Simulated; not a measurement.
Take the following structure.

```
Co Si
1.0
     3.58747    0.00000    0.00000
     0.00000    3.77676    0.00000
     0.00000    0.00000    5.46800
Co Si
2 4
Direct
  0.00000 0.00000 0.00000
  0.50000 0.50000 0.50000
  0.00000 0.50000 0.75863
  0.00000 0.50000 0.24137
  0.50000 0.00000 0.25863
  0.50000 0.00000 0.74137
```

**Summarise the structure in words.**

The compound is CoSi2. The symmetry is that of Immm (No. 71), on a body-centred orthorhombic lattice. The cell holds 6 atoms (2 Co, 4 Si), Z = 2. Each Co atom is coordinated by eight Si in a cubic arrangement at 2.28 to 2.30 Å. Around each Si lie four Co in a tetrahedral arrangement at 2.28 to 2.30 Å. The bonds build a three-dimensional framework.

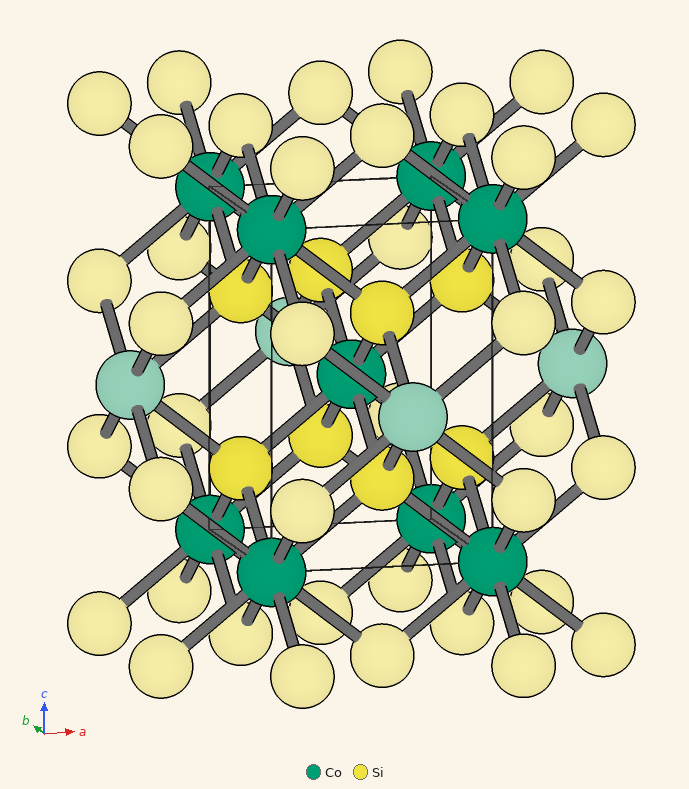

The image is a ball-and-stick drawing of a crystal, viewed slightly off an axis. The box is the conventional unit cell; atoms on or close to its faces, edges and corners are drawn wherever they repeat. Every bond is drawn to its end, so some atoms lie outside the box, in fainter colours. Colours: cobalt teal, silicon yellow.

Starting structure: a structure based on an entry of the Crystallography Open Database. It was relaxed with the program, DFT PBEsol, scalar-relativistic, plane waves, PAW under a constraint or pressure on the cell, so some stress remains.

The PBEsol cell relaxation behind this (6 atoms in its input) needed 71 s of wall time on one thread (processor not recorded). The program was a development build.
